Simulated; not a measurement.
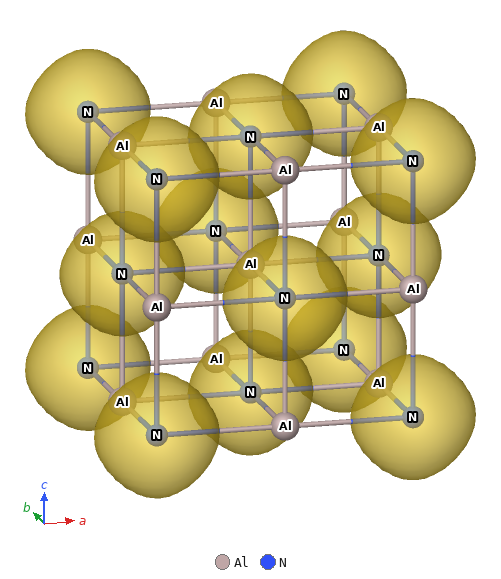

AlN. Isosurface of the valence electron density at 0.6 e/Å³ (yellow), seen slightly off an axis. Sticks mark near contacts.

Space group Fm-3m; a structure from a database of computed crystals, not necessarily the ambient phase.

All numbers below come from an electronic-structure code, DFT r2SCAN, scalar-relativistic, plane waves, PAW.

Core electrons are frozen (PAW), and the valence fields are smoothed inside the atomic spheres.

```
CELL_PARAMETERS angstrom
4.03774 0.00000 0.00000
0.00000 4.03774 0.00000
0.00000 0.00000 4.03774
ATOMIC_POSITIONS crystal
Al 0.50000 0.00000 0.00000
Al 0.00000 0.50000 0.00000
Al 0.00000 0.00000 0.50000
Al 0.50000 0.50000 0.50000
N 0.00000 0.00000 0.00000
N 0.50000 0.50000 0.00000
N 0.50000 0.00000 0.50000
N 0.00000 0.50000 0.50000
```

### Which contacts does the surface bridge?

At this value the density breaks into separate islands; it holds about 60 % of the electrons treated as valence. It bridges none of the near contacts. It is pinched off along the shortest Al–N (2.02 Å) contacts. On the grid the lowest density along these lines, outside the cores, is 0.44 e/Å³ (Al–N, 2.02 Å).

### Does the calculation give a band gap?

It is gapped, with a Kohn–Sham gap of 5.5 eV on the k-point mesh (the band edges may lie off the mesh, which would make the gap smaller).

Time and hardware: the r2SCAN cell relaxation behind this (2 atoms in its input) took 9.1 s on one thread of AMD EPYC (Zen 3), with a peak memory of 0.36 GiB. Command: `dft run input.yaml --threads 1 --pin off --max-ram 2560MiB --backend cpu --events-out ev --progress --plain --runs-dir out`. The host was shared, so the time is rough. The program was a development build.
